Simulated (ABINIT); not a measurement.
**Positron calculation of Te (part 2 of 2)**

Te (R-3m, 1 atom in the cell); Kohn-Sham DFT of a periodic cell, LDA, JTH PAW LDA v2.0, no spin polarisation (ABINIT 10.8.3); cutoff 299.33 eV, 6×6×6 k-mesh, fermi-dirac of 0.05 eV. The structure derives from a Materials Project entry.

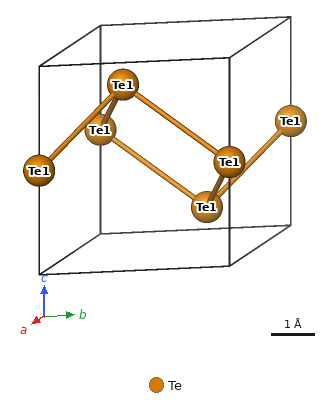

Figure 1. The structure as given in the input (ball-and-stick view of the cell 3 times as large as that of the calculation, set on its symmetry axes, seen slightly off an axis; atoms are numbered from 1 in the order of the input). An atom can appear more than once, as a periodic image.

Output, continued
```
 cartesian forces (eV/Angstrom) at end:
    1     -0.00000000000000    -0.00000000000000    -0.00000000000000
 frms,max,avg= 0.0000000E+00 0.0000000E+00   0.000E+00  0.000E+00  0.000E+00 e/A
 length scales=  1.889726125908  1.889726125908  1.889726125908 bohr
              =  1.000000000000  1.000000000000  1.000000000000 angstroms
 Fermi (or HOMO) energy (hartree) =  -0.26888   Average Vxc (hartree)=  -0.36006
 Eigenvalues (hartree) for nkpt=  32  k points:
 kpt#   1, nband=  7, wtk=  0.00463, kpt=  0.0000  0.0000  0.0000 (reduced coord)
  -0.78281   -0.23069   -0.21277   -0.21277   -0.03052   -0.03052   -0.02610
      occupation numbers for kpt#   1
   2.00000    0.00000    0.00000    0.00000    0.00000    0.00000    0.00000
 prteigrs : prtvol=0 or 1, do not print more k-points.

--- !EnergyTerms
iteration_state     : {dtset: 1, }
comment             : Components of total free energy in Hartree
kinetic             :  2.46030239519017E+00
hartree             :  4.13135201286433E-01
xc                  : -4.10794542242648E+00
Ewald energy        : -8.59726917559341E+00
psp_core            :  3.11279419173139E+00
local_psp           : -3.39120644129532E-01
PAW spherical_terms : -1.36598233667057E+00
internal            : -8.42408579061200E+00
'-kT*entropy'       : -2.86988768044444E-04
total_energy        : -8.42437277938004E+00
total_energy_eV     : -2.29238861579839E+02
...

--- !EnergyTermsDC
iteration_state     : {dtset: 1, }
comment             : '"Double-counting" decomposition of free energy'
band_energy         : -2.89728027570639E+00
Ewald energy        : -8.59726917559341E+00
psp_core            :  3.11279419173139E+00
xc_dc               : -1.45517236872057E+00
PAW spherical_terms :  1.41287786993022E+00
internal            : -8.42404975835876E+00
'-kT*entropy'       : -2.86988768044444E-04
total_energy_dc     : -8.42433674712681E+00
total_energy_dc_eV  : -2.29237881092279E+02
...

--- !EnergyTermsWithPAWCore
iteration_state     : {dtset: 1, }
comment             : 'Components of total free energy, including PAW core contributions'
Total energy        : -6.78898336968434E+03
Total energy DC     : -6.78898333365208E+03
Total energy (eV)   : -1.84737648690022E+05
Total energy DC (eV): -1.84737647709535E+05
...

 Cartesian components of stress tensor (hartree/bohr^3)
  sigma(1 1)=  7.39801026E-05  sigma(3 2)=  0.00000000E+00
  sigma(2 2)=  7.39801022E-05  sigma(3 1)=  0.00000000E+00
  sigma(3 3)=  2.81559199E-05  sigma(2 1)=  0.00000000E+00

-Cartesian components of stress tensor (GPa)         [Pressure= -1.7272E+00 GPa]
- sigma(1 1)=  2.17656976E+00  sigma(3 2)=  0.00000000E+00
- sigma(2 2)=  2.17656975E+00  sigma(3 1)=  0.00000000E+00
- sigma(3 3)=  8.28375764E-01  sigma(2 1)=  0.00000000E+00

================================================================================
== DATASET  2 ==================================================================

--- !DatasetInfo
iteration_state: {dtset: 2, }
dimensions: {natom: 1, nkpt: 1, mband: 1, nsppol: 1, nspinor: 1, nspden: 1, mpw: 192, }
cutoff_energies: {ecut:  11.0, pawecutdg:  22.0, }
electrons: {nelect:   1.00000000E+00, charge:   0.00000000E+00, occopt:   2.00000000E+00, tsmear:   1.00000000E-02, }
meta: {optdriver: 0, ionmov: 0, optcell: 0, iscf: 17, paral_kgb: 0, }
...

 mkfilename : getden/=0, take file _DEN from output of DATASET   1.

 Exchange-correlation functional for the present dataset will be:
  LDA: Perdew-Wang 92 LSD fit to Ceperley-Alder data - ixc=7
  J.P.Perdew and Y.Wang, PRB 45, 13244 (1992)

 Real(R)+Recip(G) space primitive vectors, cartesian coordinates (Bohr,Bohr^-1):
 R(1)=  4.3575277  2.5158198  3.1954394  G(1)=  0.1147440  0.0662475  0.1043153
 R(2)= -4.3575277  2.5158198  3.1954394  G(2)= -0.1147440  0.0662475  0.1043153
 R(3)=  0.0000000 -5.0316396  3.1954394  G(3)=  0.0000000 -0.1324949  0.1043153
 Unit cell volume ucvol=  2.1018490E+02 bohr^3
 Angles (23,13,12)=  9.39507615E+01  9.39507615E+01  9.39507615E+01 degrees

 Coarse grid specifications (used for wave-functions):

 getcut: wavevector=  0.0000  0.0000  0.0000  ngfft=  18  18  18
         ecut(hartree)=     11.000   => boxcut(ratio)=   2.02657

 Fine grid specifications (used for densities):

 getcut: wavevector=  0.0000  0.0000  0.0000  ngfft=  27  27  27
         ecut(hartree)=     22.000   => boxcut(ratio)=   2.06605

--- Pseudopotential description ------------------------------------------------
- pspini: atom type   1  psp file is ./Te.LDA_PW-JTH.xml
 Pseudopotential format is: paw10
 basis_size (lnmax)=  4 (lmn_size=  8), orbitals=   0   0   1   1
 Spheres core radius: rc_sph= 2.31107438
 Shapefunction is SIN type: shapef(r)=[sin(pi*r/rshp)/(pi*r/rshp)]**2
 Radius for shape functions =  2.10488624
 Compensation charge density is not taken into account in XC energy/potential

--------------------------------------------------------------------------------

================================================================================

--- !BeginCycle
iteration_state: {dtset: 2, }
solver: {iscf: 17, nstep: 80, nline: 10, wfoptalg: 10, }
tolerances: {toldfe: 1.00E-07, }
...

     iter   Etot(hartree)      deltaE(h)  residm     nres2
 ETOT  1  -8.4086389342809    -8.409E+00 2.117E-04 1.656E-01
 ETOT  2  -8.4087785683764    -1.396E-04 2.678E-07 5.843E-02
 ETOT  3  -8.4087788333671    -2.650E-07 1.138E-11 6.539E-04
 ETOT  4  -8.4087788333429     2.423E-11 1.407E-18 2.071E-04
 ETOT  5  -8.4087788333335     9.326E-12 8.919E-24 1.723E-06

 At SCF step    5, etot is converged :
  for the second time, diff in etot=  9.326E-12 < toldfe=  1.000E-07

--- !ResultsGS
iteration_state: {dtset: 2, }
comment   : Summary of ground state results
lattice_vectors:
- [  4.3575277,   2.5158198,   3.1954394, ]
- [ -4.3575277,   2.5158198,   3.1954394, ]
- [  0.0000000,  -5.0316396,   3.1954394, ]
lattice_lengths: [   5.96056,    5.96056,    5.96056, ]
lattice_angles: [ 93.951,  93.951,  93.951, ] # degrees, (23, 13, 12)
lattice_volume:   2.1018490E+02
convergence: {deltae:  9.326E-12, res2:  1.723E-06, residm:  8.919E-24, diffor:  0.000E+00, }
etotal    :  -8.40877883E+00
entropy   :   0.00000000E+00
fermie    :   1.55579138E-02
cartesian_stress_tensor: null
pressure_GPa: null
xred      :
- [  5.0000E-01,   5.0000E-01,   5.0000E-01, Te]
cartesian_forces: null
force_length_stats: {min: null, max: null, mean: null, }
...

 Integrated electronic density in atomic spheres:
 ------------------------------------------------
 Atom  Sphere_radius  Integrated_density
    1        2.31107          0.05085460

--------------------------------------------------------------------------------
 Results for electron-positron annihilation:

 # Zero-positron density limit of Arponen and Pajanne fitted by Sterne & Kaiser
   Ref.: P.A. Sterne and J.H. Kaiser, Phys. Rev. B 43, 13892 (1991)
 # Enhancement factor of Sterne & Kaiser
   Ref.: P.A. Sterne and J.H. Kaiser, Phys. Rev. B 43, 13892 (1991)

 Positron lifetime                         (ps)   =  2.16794005E+02
 Positron lifetime with IPM for core elec. (ps)   =  2.21704983E+02
 Annihilation rate                         (ns-1) =  4.61267368E+00
 Annihilation rate with IPM for core elec. (ns-1) =  4.51049853E+00

 Annihilation rate core/valence decomposition:
   Core    contribution to ann.rate          (ns-1) =  3.57311837E-01
   Valence contribution to ann.rate          (ns-1) =  4.25536185E+00
   Core    contribution to ann.rate with IPM (ns-1) =  2.02013527E-01
   Valence contribution to ann.rate with IPM (ns-1) =  4.30848500E+00

 Annihilation rate PAW decomposition:
   Plane-wave contribution to ann.rate          (ns-1) =  4.88394587E+00
   Plane-wave valence contribution to ann.rate  (ns-1) =  4.36849187E+00
   On-site core contribution to ann.rate        (ns-1) = -1.58142160E-01
   On-site valence contribution to ann.rate     (ns-1) = -1.13130027E-01
   Plane-wave contribution to ann.rate with IPM (ns-1) =  4.69209902E+00
   Plane-wave core contrb. to ann.rate with IPM (ns-1) =  2.32839217E-01

      (*) IPM=Independent particle Model

================================================================================

 ----iterations are completed or convergence reached----

 Mean square residual over all n,k,spin=   89.190E-25; max=  89.190E-25
 reduced coordinates (array xred) for    1 atoms
       0.500000000000      0.500000000000      0.500000000000
 rms dE/dt=  0.0000E+00; max dE/dt=  0.0000E+00; dE/dt below (all hartree)
    1       0.000000000000      0.000000000000      0.000000000000

 cartesian coordinates (angstrom) at end:
    1      0.00000000000000     0.00000000000000     2.53643055585000
 length scales=  1.889726125908  1.889726125908  1.889726125908 bohr
              =  1.000000000000  1.000000000000  1.000000000000 angstroms
 Fermi (or HOMO) energy (hartree) =   0.01556   Average Vxc (hartree)=  -0.32242
 Eigenvalues (hartree) for nkpt=   1  k points:
 kpt#   1, nband=  1, wtk=  1.00000, kpt=  0.0000  0.0000  0.0000 (reduced coord)
   0.01556

--- !EnergyTerms
iteration_state     : {dtset: 2, }
comment             : Components of total free energy in Hartree
kinetic             :  1.32163379164990E-01
local_psp           :  4.40381116683184E-02
PAW spherical_terms :  8.12933734725034E-03
positronic          :  1.84330828180557E-01
electronic          : -8.42433674712681E+00
electron_positron_interaction: -1.68640215980641E-01
total_energy        : -8.40864613492689E+00
total_energy_eV     : -2.28810917783271E+02
...

--- !EnergyTermsDC
iteration_state     : {dtset: 2, }
comment             : '"Double-counting" decomposition of free energy'
band_energy         :  1.55579137932789E-02
PAW spherical_terms :  0.00000000000000E+00
electron_positron_dc:  1.68640215980629E-01
positronic          :  1.84198129773907E-01
electronic          : -8.42433674712681E+00
electron_positron_interaction: -1.68640215980641E-01
total_energy_dc     : -8.40877883333354E+00
total_energy_dc_eV  : -2.28814528690868E+02
...

== END DATASET(S) ==============================================================
================================================================================

 -outvars: echo values of variables after computation  --------
            acell      1.8897261259E+00  1.8897261259E+00  1.8897261259E+00 Bohr
           etotal1    -8.4243367471E+00
           etotal2    -8.4087788333E+00
            fcart1    -0.0000000000E+00 -0.0000000000E+00 -0.0000000000E+00
            fcart2     9.9999999999E+99  9.9999999999E+99  9.9999999999E+99
            rprim      2.3059043427E+00  1.3313144930E+00  1.6909537039E+00
                      -2.3059043427E+00  1.3313144930E+00  1.6909537039E+00
                       0.0000000000E+00 -2.6626289860E+00  1.6909537039E+00
           strten1     7.3980102616E-05  7.3980102244E-05  2.8155919944E-05
                       0.0000000000E+00  0.0000000000E+00  0.0000000000E+00
           strten2     9.9999999999E+99  9.9999999999E+99  9.9999999999E+99
                       9.9999999999E+99  9.9999999999E+99  9.9999999999E+99
           xangst      0.0000000000E+00  0.0000000000E+00  2.5364305558E+00
             xred      5.0000000000E-01  5.0000000000E-01  5.0000000000E-01
 Calculation completed.
```

This output came from the following input.

Input
```
ndtset 2

pp_dirpath "./"
pseudos "Te.LDA_PW-JTH.xml"

acell 3*1.0 Angstrom
rprim
     2.3059043427     1.3313144930     1.6909537039
    -2.3059043427     1.3313144930     1.6909537039
     0.0000000000    -2.6626289860     1.6909537039
ntypat 1
znucl 52
natom 1
typat 1
xred
            1/2            1/2            1/2

ecut 11.0
pawecutdg 22.0

ixc 7

nstep 80

iomode 3
prteig 0
prtebands 0
prtwf 0

kptopt1 1
ngkpt1 6 6 6
nshiftk1 1
shiftk1 0.0 0.0 0.0
nband1 7
occopt1 3
tsmear1 0.05 eV
tolvrs1 1.0e-10
prtden1 1

positron2 1
ixcpositron2 11
getden2 1
kptopt2 0
nkpt2 1
kpt2 0.0 0.0 0.0
nband2 1
occopt2 2
occ2 1.0
posocc2 1.0
toldfe2 1.0e-7
nline2 10
nnsclo2 2
optforces2 0
optstress2 0
prtden2 0
```

Launched with:
```bash
abinit run.abi > log 2>&1
```

Results in brief

- outcome: converged
- space group (tolerance 0.01 Å): R-3m (166)
- electrons treated: 6
- free energy: −229.2379 eV
- positron lifetime (one of the program's estimates): 216.8 ps
- Fermi energy: −7.316 eV
- gap on the k-point mesh: none (metallic)
- pressure: −1.73 GPa
- largest force (length of the vector): under 0.001 eV/Å
- hardware: 1 thread of AMD EPYC (Zen 3), 32 GiB of memory available, shared host

Remarks

Points of doubt noted for this run: PAW basis incomplete for positron.
